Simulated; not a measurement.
A series of calculations on SiNi2

### Scan

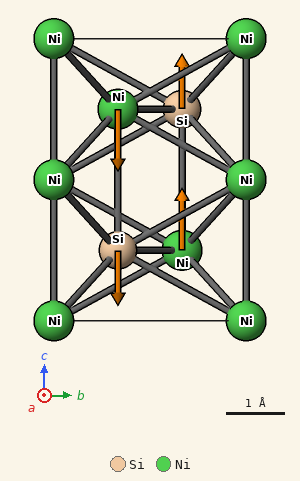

Energy scan for solid SiNi2 (P6_3/mmc), in which a normal mode at the zone centre is frozen in with the cell fixed, the amplitude being the largest displacement of an atom. The picture shows the reference cell. The orange arrows give the direction of positive displacement. Style: ball-and-stick. Shown: the cell of the calculation, along the a axis.

Computed with DFT PBEsol, scalar-relativistic, plane waves, PAW. (plane-wave cutoff 420 eV; k-point mesh 12 × 12 × 10; occupations gaussian; smearing width 0.15 eV; no spin polarisation). Energies (free energies at the smearing named) are counted from the relaxed crystal.

```
CELL_PARAMETERS angstrom
3.86846 0.00000 0.00000
-1.93423 3.35019 0.00000
0.00000 0.00000 4.91699
ATOMIC_POSITIONS crystal
Si 0.33333 0.66667 0.75000
Si 0.66667 0.33333 0.25000
Ni 0.00000 0.00000 0.00000
Ni 0.00000 0.00000 0.50000
Ni 0.33333 0.66667 0.25000
Ni 0.66667 0.33333 0.75000
```

Q: Predict the energy profile (the amplitude: −0.3000, −0.2250, −0.1500, −0.0750, 0.0000, 0.0375, 0.0750, 0.1125, 0.1500, 0.1875, 0.2250, 0.2625, 0.3000 Å).

A:
```tsv
largest displacement (Å)	energy change (meV/cell)
−0.3000	395
−0.2250	223
−0.1500	99
−0.0750	25
0.0000	0
0.0375	6
0.0750	25
0.1125	56
0.1500	99
0.1875	155
0.2250	223
0.2625	303
0.3000	395
```

Points that are alike by symmetry were computed once.

The harmonic wavenumber of the mode is 122 cm⁻¹, a stable vibration. The lowest computed point lies at the amplitude 0.00 Å (0 meV/cell). At the ends of the scan the energy is 395 meV/cell (−0.30 Å) and 395 meV/cell (0.30 Å). The well is symmetric. At the highest point the shortest interatomic distance is 2.30 Å, against 2.23 Å in the reference. The distortion takes the space group from P6_3/mmc to P-3m1.

The computed profile (hollow markers are points alike by symmetry):

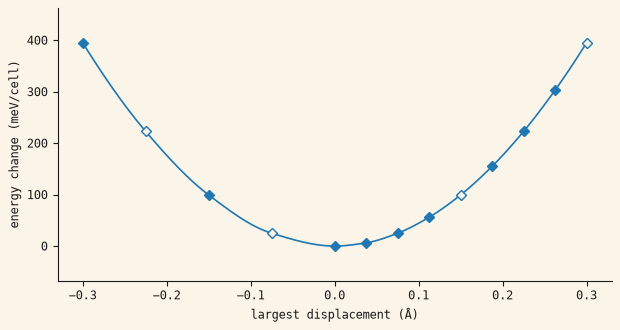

Limits of the set-up: an element that often carries a moment was run without spin polarisation.

### Energy map

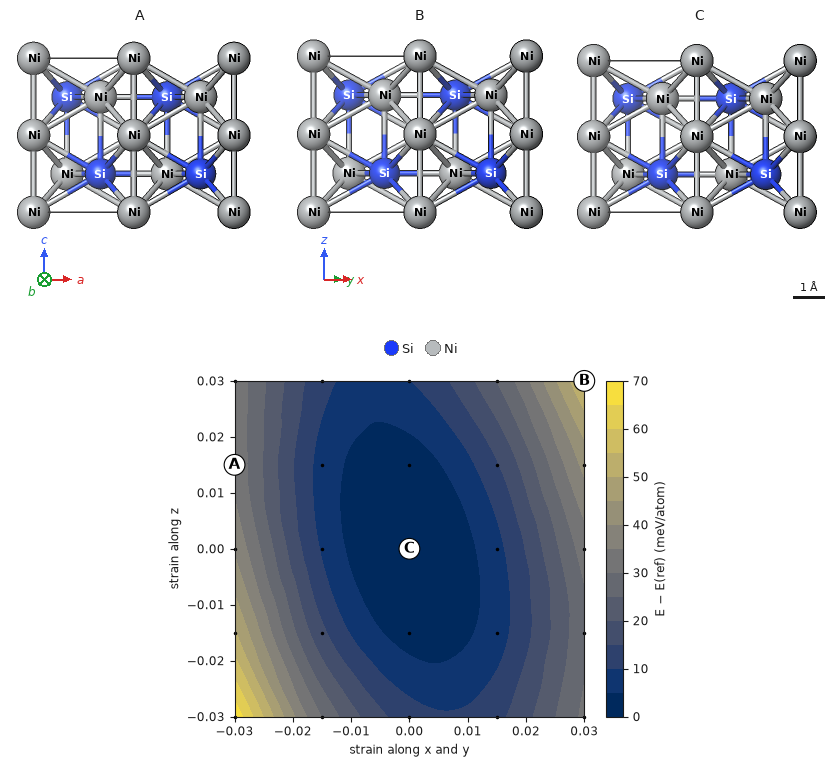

Solid SiNi2 (P6_3/mmc): the cell is strained equally along x and y and separately along z, with the atoms kept at their fractional coordinates. x, y and z are the Cartesian axes of the input. The map is interpolated between the computed points (dots). The lettered frames are marked on it. Style: ball-and-stick. Shown: the cell of the calculation, repeated 2 × 1 × 1 with one cell outlined, along the b axis.

These are results of DFT PBEsol, scalar-relativistic, plane waves, PAW, not measurements. Set-up: plane-wave cutoff 420 eV; k-point mesh 12 × 12 × 10; occupations gaussian; smearing width 0.15 eV; no spin polarisation. Energies (free energies at the smearing named) are counted from the relaxed crystal.

> What does the map show?

In pairs of (strain along x and y; strain along z): the lowest computed point lies at (0.000, 0.000) (0.0 meV/atom), the highest at (−0.030, −0.030) (68.6 meV/atom). The valley is tilted: raising the in-plane strain is made harder by raising the strain along z. Over the ranges scanned the energy rises more along the first axis, the in-plane strain. The pressure runs from −16.5 GPa at (0.030, 0.030) to 25.8 GPa at (−0.030, −0.030). The frames lie at A (−0.030, 0.015): 33.8 meV/atom, B (0.030, 0.030): 55.0 meV/atom, C (0.000, 0.000): 0.0 meV/atom.

Limits of the set-up: an element that often carries a moment was run without spin polarisation.

### One mode

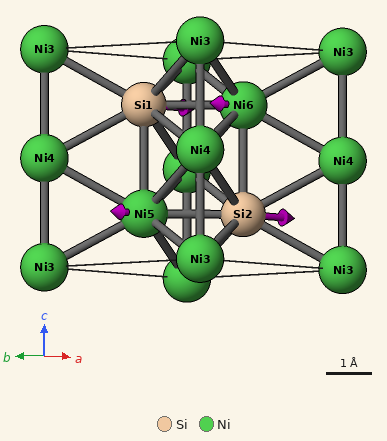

One vibrational mode of a crystal of SiNi2 at the zone centre. The purple arrows give the relative displacements of the atoms. The picture is a ball-and-stick view of the cell of the calculation, seen from a free direction.

Theory: DFT PBEsol, scalar-relativistic, plane waves, PAW.

The input:
```yaml
crystal:
  lattice:
    - [3.8684636248, 0.0, 0.0]
    - [-1.9342318124, 3.3501877727, 0.0]
    - [0.0, 0.0, 4.9169852794]
  atoms:
    - { symbol: Si, position: [0.3333333333, 0.6666666667, 0.75] }
    - { symbol: Si, position: [0.6666666667, 0.3333333333, 0.25] }
    - { symbol: Ni, position: [0.0, 0.0, 0.0] }
    - { symbol: Ni, position: [0.0, 0.0, 0.5] }
    - { symbol: Ni, position: [0.3333333333, 0.6666666667, 0.25] }
    - { symbol: Ni, position: [0.6666666667, 0.3333333333, 0.75] }
basis:
  ecutwfc: 420
kpoints:
  mp_grid: { grid: [12, 12, 10] }
hamiltonian:
  xc: pbesol
scf:
  occupations: { method: gaussian, width: 0.15 }
output:
  eigenvalues: true
phonons:
  method: fd
  supercell: [1, 1, 1]
  amplitude: 0.02
  eigenvectors: true
  dielectric: false
```

Command:
```bash
dft run input.yaml --threads 2 --pin off --max-ram 5120MiB --backend cpu --events-out ev --progress --plain --runs-dir out
```

Describe the mode and give its frequency.

Answer. This is the E₁u mode (doubly degenerate; one member of the set is drawn) at 48.8 meV, optical level 9 of 10, counted from below, infrared-active by symmetry. The Ni (2a) atoms hardly move; the Si sublattice moves against the Ni (2c) sublattice, along a; it stretches short Ni–Si bonds (2.23 Å); the kinetic energy is shared as Si 67 %, Ni 33 %. In this calculation the crystal has no gap, so free carriers would screen its infrared response.

Limits of the set-up: an element that often carries a moment was run without spin polarisation.

Wall time of the runs, where recorded: PBEsol single point (32 runs, 6 atoms), 13 to 30 s each; PBEsol phonon run, 6 min. They ran on 2 threads of Intel Xeon at 2.5 GHz (Skylake/Cascade Lake). This isn't a like-for-like benchmark. The hosts were shared, so the times are rough. The program was a development build.
